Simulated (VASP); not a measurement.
Consider Si₇Ge.

Input

```
SYSTEM = Si7Ge
PREC = Accurate ; ENCUT = 520
EDIFF = 1E-6 ; ISMEAR = 0
SIGMA = 0.02 ; LREAL = .FALSE.
LASPH = .TRUE. ; NELM = 100
ALGO = Fast ; ISIF = 2
LWAVE = .FALSE. ; LCHARG = .TRUE.
GGA = PE ; LELF = .TRUE.
LVHAR = .TRUE. ; NBANDS = 31
```

Launched as:

```sh
cat potpaw_PBE.64/Si/POTCAR potpaw_PBE.64/Ge_d/POTCAR > POTCAR
mpirun -np 1 vasp_std > vasp.out
```

Below, planes, directions and counts refer to the conventional cell (a = 5.50 Å, b = 5.50 Å, c = 5.50 Å, α = 90.00°, β = 90.00°, γ = 90.00°).

Space group P-43m; a cell that goes back to a database of computed crystals (as listed there, or changed since), not necessarily the ambient phase.

Computed with Kohn-Sham DFT of a periodic cell, PBE, VASP PAW PBE potentials, recommended in VASP.

Question: What will maps of the valence pseudo-density and electron localisation function show?

Answer: Si–Si (2.37 Å): ρ at the midpoint is about 0.56 e/Å³; the ELF peaks at about 0.95 between the atoms: a shared electron pair.
Si–Ge (2.41 Å): ρ is about 0.53 e/Å³ halfway; the ELF peaks at about 0.95 between the atoms; a shared electron pair.

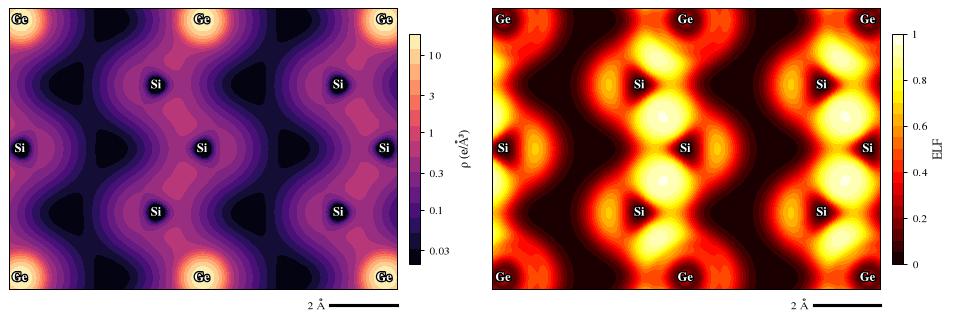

Computed valence pseudo-density and electron localisation function on the (110) plane of the conventional cell, in this order. 

Time and hardware: the PBE single point behind this (8 atoms in its input) took 2 min (wall time) on one MPI rank of Intel Xeon 6975P-C (Granite Rapids). The host was shared with other jobs.
